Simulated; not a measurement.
## A series of single points on Si12C13O

System: Si12C13O (slab, 26 atoms in the cell).
Method: DFT PBE, scalar-relativistic, plane waves, PAW, PAW set soft_1, no spin polarisation.

The 5 runs differ only in the geometry, by a shift of atoms along one path in a fixed cell. The shift s is measured from run 3: C25 moves along the Cartesian direction (−1.00, 0.00, 0.00), and O26 with it in fixed proportion. The structure derives from an entry of the Crystallography Open Database.

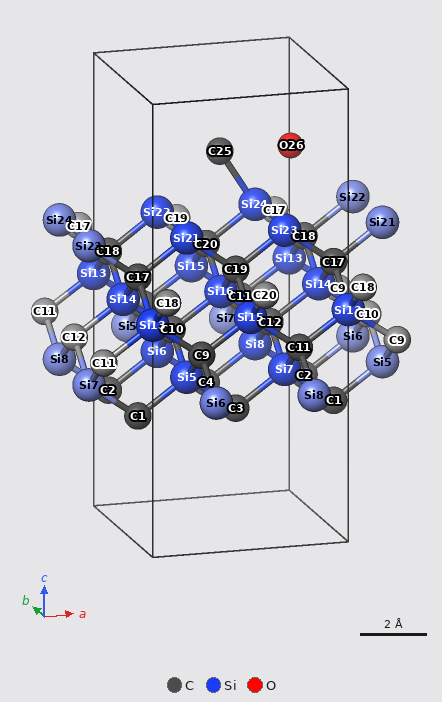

Figure 1. The structure of run 3 (ball-and-stick view of the cell of the calculation, with the vacuum cut short, seen slightly off an axis; neighbours outside the cell are drawn fainter; atoms are numbered from 1 in the order of the input). An atom can appear more than once, as a periodic image.

**Input of run 3**
```yaml
crystal:
  lattice:
    - [6.1934779796, 0.0, 0.0]
    - [0.0, 6.1934779796, 0.0]
    - [0.0, 0.0, 23.4699133999]
  atoms:
    - { symbol: C, position: [0.0, 0.25, 0.1704309655] }
    - { symbol: C, position: [0.0, 0.75, 0.1704309655] }
    - { symbol: C, position: [0.5, 0.25, 0.1704309655] }
    - { symbol: C, position: [0.5, 0.75, 0.1704309655] }
    - { symbol: Si, position: [0.25, 0.25, 0.2170805867] }
    - { symbol: Si, position: [0.25, 0.75, 0.2170805867] }
    - { symbol: Si, position: [0.75, 0.25, 0.2170805867] }
    - { symbol: Si, position: [0.75, 0.75, 0.2170805867] }
    - { symbol: C, position: [0.25, 0.0, 0.2637302078] }
    - { symbol: C, position: [0.25, 0.5, 0.2637302078] }
    - { symbol: C, position: [0.75, 0.0, 0.2637302078] }
    - { symbol: C, position: [0.75, 0.5, 0.2637302078] }
    - { symbol: Si, position: [0.0, 0.0, 0.3093160655] }
    - { symbol: Si, position: [0.0, 0.5, 0.3093160655] }
    - { symbol: Si, position: [0.5, 0.0, 0.3093160655] }
    - { symbol: Si, position: [0.5, 0.5, 0.3093160655] }
    - { symbol: C, position: [0.0, 0.25, 0.3562061165] }
    - { symbol: C, position: [0.0, 0.75, 0.3562061165] }
    - { symbol: C, position: [0.5, 0.25, 0.3562061165] }
    - { symbol: C, position: [0.5, 0.75, 0.3562061165] }
    - { symbol: Si, position: [0.25, 0.25, 0.4034916209] }
    - { symbol: Si, position: [0.25, 0.75, 0.4034916209] }
    - { symbol: Si, position: [0.75, 0.25, 0.4034916209] }
    - { symbol: Si, position: [0.75, 0.75, 0.4034916209] }
    - { symbol: C, position: [0.569245341, 0.75, 0.4784812457] }
    - { symbol: O, position: [0.930754659, 0.75, 0.4784812457] }
basis:
  ecutwfc: 420
kpoints:
  mp_grid: { grid: [5, 5, 1] }
hamiltonian:
  xc: pbe
  pseudopotentials: { kind: paw, paw: { folder: soft_1 } }
scf:
  occupations: { method: gaussian, width: 0.05 }
output:
  forces: true
  eigenvalues: true
efield:
  axis: 3
  dipole_correction: true
  ramp_width: 0.04
```

Command:
```bash
dft run input.yaml --threads 2 --pin off --max-ram 6144MiB --backend cpu --events-out ev --progress --plain --runs-dir out
```

Lattice vectors (Å) and fractional positions of run 3:
```
   6.193478    0.000000    0.000000
   0.000000    6.193478    0.000000
   0.000000    0.000000   23.469913
C   0.000000  0.250000  0.170431
C   0.000000  0.750000  0.170431
C   0.500000  0.250000  0.170431
C   0.500000  0.750000  0.170431
Si  0.250000  0.250000  0.217081
Si  0.250000  0.750000  0.217081
Si  0.750000  0.250000  0.217081
Si  0.750000  0.750000  0.217081
C   0.250000  0.000000  0.263730
C   0.250000  0.500000  0.263730
C   0.750000  0.000000  0.263730
C   0.750000  0.500000  0.263730
Si  0.000000  0.000000  0.309316
Si  0.000000  0.500000  0.309316
Si  0.500000  0.000000  0.309316
Si  0.500000  0.500000  0.309316
C   0.000000  0.250000  0.356206
C   0.000000  0.750000  0.356206
C   0.500000  0.250000  0.356206
C   0.500000  0.750000  0.356206
Si  0.250000  0.250000  0.403492
Si  0.250000  0.750000  0.403492
Si  0.750000  0.250000  0.403492
Si  0.750000  0.750000  0.403492
C   0.569245  0.750000  0.478481
O   0.930755  0.750000  0.478481
```

Run 2 differs from it as follows:
```diff
-    - { symbol: C, position: [0.569245341, 0.75, 0.4784812457] }
-    - { symbol: O, position: [0.930754659, 0.75, 0.4784812457] }
+    - { symbol: C, position: [0.5978237909, 0.75, 0.4784812457] }
+    - { symbol: O, position: [0.9021762091, 0.75, 0.4784812457] }
```

**Results, with one run withheld**

```tsv
run	shift s of C25 (Å)	free energy per atom, from the lowest run given (meV)	force along the path (eV/Å)
1	−0.4650	0.00	−5.103
2	−0.1770	?	?
3	0.0000	141.20	−4.169
4	0.1930	160.57	−1.367
5	0.4005	165.66	−0.110
```

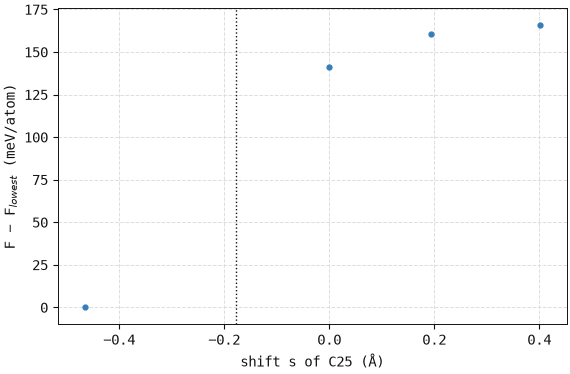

Figure 2. Free energy per atom of the runs given; the dotted line marks run 2.

Fit the runs given and predict run 2.

A quadratic polynomial in the coordinate, fitted to the 4 runs given, misses them by at most 2.17 meV per atom. With x = s − 0.0321, it reads F = 144.87 + 155.04 x − 273.51 x² (meV per atom). At run 2 it gives 100.49 meV per atom, and the run itself gives 100.39. The slope of the fit gives a force −dF/ds of −7.005 eV/Å along the path (summed over the atoms that move), and the printed forces give −7.855 eV/Å. The fit has no minimum inside this range.

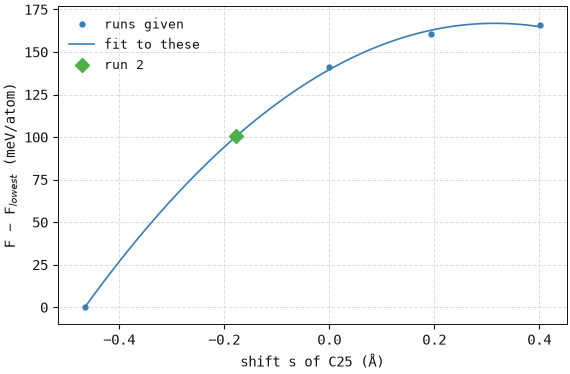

Figure 3. The fit and the withheld run.

**Output, shortened to warnings, some set-up lines, iterations and results (run 2)**
```
Basis set: ecut = 420 eV, 17611 PW (Γ), exchange–correlation on 90×90×320 points (8 copies of the dense FFT grid, shifted against one another)
Symmetry: 2 space group operations
k-points: 9 of 25 (time reversal used)
Initial density: superposition of atomic densities (neutral atoms: chi_scale 0, normalization atom)
[...]
SCF iter   1: F=—  HF=-11454.041244 eV  |F-HF|=—  |Δ(HF+E_count)|=         —  Δρ=7.99e-2  dr2=1.94e2  ethr=3.10e-3  p=0.000 e·Å  D=4.76e-8 V/Å  ΔV_dip=-0.00 eV  …
SCF iter   2: F=—  HF=-11457.746516 eV  |F-HF|=—  |Δ(HF+E_count)|=    3.71e0  Δρ=8.30e-2  dr2=4.54e2  ethr=3.10e-3  p=0.779 e·Å  D=1.57e-1 V/Å  ΔV_dip=-3.68 eV  …
SCF iter   3: F=—  HF=-11436.130545 eV  |F-HF|=—  |Δ(HF+E_count)|=    2.16e1  Δρ=4.30e-2  dr2=5.33e1  ethr=3.10e-3  p=0.161 e·Å  D=3.24e-2 V/Å  ΔV_dip=-0.76 eV  …
SCF iter   4: F=—  HF=-11434.580582 eV  |F-HF|=—  |Δ(HF+E_count)|=    1.55e0  Δρ=2.59e-2  dr2=1.89e1  ethr=3.10e-3  p=0.388 e·Å  D=7.80e-2 V/Å  ΔV_dip=-1.83 eV  …
SCF iter   5: F=—  HF=-11433.800985 eV  |F-HF|=—  |Δ(HF+E_count)|=   7.80e-1  Δρ=1.69e-2  dr2=8.95e0  ethr=3.10e-3  p=0.279 e·Å  D=5.61e-2 V/Å  ΔV_dip=-1.32 eV  …
[... 12 lines ...]
SCF iter  18: F=—  HF=-11433.376268 eV  |F-HF|=—  |Δ(HF+E_count)|=   6.88e-7  Δρ=8.00e-6  dr2=8.82e-7  ethr=3.38e-9  p=0.149 e·Å  D=2.99e-2 V/Å  ΔV_dip=-0.70 eV  …
SCF iter  19: F=—  HF=-11433.376269 eV  |F-HF|=—  |Δ(HF+E_count)|=   5.11e-7  Δρ=4.76e-6  dr2=4.60e-7  ethr=8.32e-10  p=0.149 e·Å  D=2.99e-2 V/Å  ΔV_dip=-0.70 eV  …
SCF iter  20: F=—  HF=-11433.376269 eV  |F-HF|=—  |Δ(HF+E_count)|=   1.85e-7  Δρ=2.28e-6  dr2=1.16e-7  ethr=4.34e-10  p=0.149 e·Å  D=2.99e-2 V/Å  ΔV_dip=-0.70 eV  …
SCF iter  21: F=-11433.376269 eV  HF=-11433.376269 eV  |F-HF|=2.20e-8  |Δ(HF+E_count)|=   6.51e-8  Δρ=1.32e-6  dr2=3.61e-8  ethr=9.43e-11  p=0.149 e·Å  D=2.99e-2 V/Å  …
SCF 1 converged in 21 iterations: F = -11433.376269 eV  dr2 = 3.61e-8
SCF converged after 21 iterations
Free energy (F): -11433.376269 eV
Harris-Foulkes:  -11433.376269 eV  (|F-HF|=2.20e-8)
Internal energy: -11433.342103 eV  (E = F + TS)
E sigma→0 (E₀):  -11433.359186 eV
Entropy (-TS):   -0.034166 eV (-1.314 meV/atom)
Fermi energy:    -1.939296 eV
Dipole field:    D = 0.029969 V/Å  (p = 0.149104 e·Å, saw-weighted, corrected)
Work function:   Φ+ = 6.6320 eV   Φ− = 7.3354 eV
Levels:          The Fermi level and band energies are counted from a zero that moves with the ramp; work functions are not
--- Per-component energies (eV) ---
  E_band       = -824.861019
  E_kinetic    = 1756.495045
  E_local      = -48392.899847  (includes V_loc(G=0)·N_el)
  E_nonlocal   = 627.416976
  E_hartree    = 23369.195992
  E_xc         = -1349.870425
  E_vxc        = -1403.770116  (∫ρ·V_xc dr)
  E_paw        = -7592.076931  (= ΣΔE_a)
  E_vpaw       = -151.954430  (= ΣTr[D̂ρ^β])
  E_aug_tail   = 0.001352  (compensation charges beyond the density's cutoff)
  E_efield     = 0.002234  (sawtooth field / dipole correction)
  E_vefield    = 1.469896  (∫n·V_field dr)
  E_ewald      = 20148.393501
  E_smearing   = -0.034166  (= −TS)
  E_closure    = 0.000000  (closes the sum)
  Σ components = -11433.376269   (vs F -11433.376269, Δ=0.00e0)
--- Forces (eV/Å), atoms counted from 1 ---
  atom   1  C      0.03711980     0.00000000     2.04759148
  atom   2  C      0.01547114     0.00000000     1.99180537
  atom   3  C     -0.03283068     0.00000000     1.97273869
  atom   4  C     -0.01213874     0.00000000     1.99792037
  atom   5  Si     0.07564586     0.00000000    -2.19083003
  atom   6  Si    -0.00747671     0.00000000    -2.20225079
  atom   7  Si    -0.05541973     0.00000000    -2.15150357
  atom   8  Si    -0.01837438     0.00000000    -2.18930365
  atom   9  C     -0.01614283    -0.00935156     0.16405141
  atom  10  C     -0.01614283     0.00935156     0.16405141
  atom  11  C      0.00070585     0.01746318     0.21011459
  atom  12  C      0.00070585    -0.01746318     0.21011459
  atom  13  Si    -0.11254500     0.06615042    -0.12936200
  atom  14  Si    -0.11254500    -0.06615042    -0.12936200
  atom  15  Si     0.06329994     0.03260524    -0.02805671
  atom  16  Si     0.06329994    -0.03260524    -0.02805671
  atom  17  C     -0.01790624     0.00000000     0.03775756
  atom  18  C     -0.08423821     0.00000000     0.30174253
  atom  19  C      0.05917812     0.00000000    -0.06526326
  atom  20  C     -0.13729687     0.00000000    -0.42114674
  atom  21  Si     0.12310046     0.00000000     0.02431275
  atom  22  Si     0.03432384     0.00000000     0.44164933
  atom  23  Si    -0.41720414     0.00000000    -0.14599832
  atom  24  Si     0.47198941     0.00000000     2.55916863
[...]
```

Timing: 5 timed runs behind this (PBE single point; inputs of 26 atoms) took 96 s to 1.8 min of wall time each (median 1.8 min), on 2 threads of Arm Neoverse N1. The hosts were shared, so the times are rough. The program was a development build.
